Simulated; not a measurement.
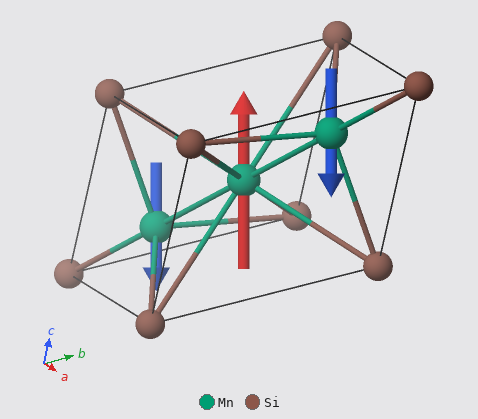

We look at a ball-and-stick model of the crystal slightly off an axis. The edges of the simulation cell are marked. Arrows are the site magnetic moments above 0.25 μB (those induced on non-metal atoms are left out); longer means larger, and red and blue are up and down (without spin-orbit coupling the axis itself is arbitrary).

This is the state reached for Mn₃Si. Results below were computed with an electronic-structure code, DFT PBE, scalar-relativistic, plane waves, PAW; the settings were a cutoff energy of 420 eV, 14×14×14 k-mesh, Gaussian smearing of 0.1 eV, collinear spins.

Read the magnetic state from the picture.

Ferrimagnetic (within this cell). Site moments: 1 Mn +2.4 μB and 2 Mn −0.7 μB. The net spin moment of the whole cell is 1.0 μB.

Provenance: a structure as deposited in the Crystallography Open Database. The geometry was optimised with the program, DFT PBE, scalar-relativistic, plane waves, PAW.

Run time: the PBE cell relaxation behind this (4 atoms in its input) took 3.4 min (wall time) on one thread of Intel Xeon at 2.5 GHz (Skylake/Cascade Lake), with a peak memory of 0.56 GiB. The host was shared, so the time is rough. The program was a development build.
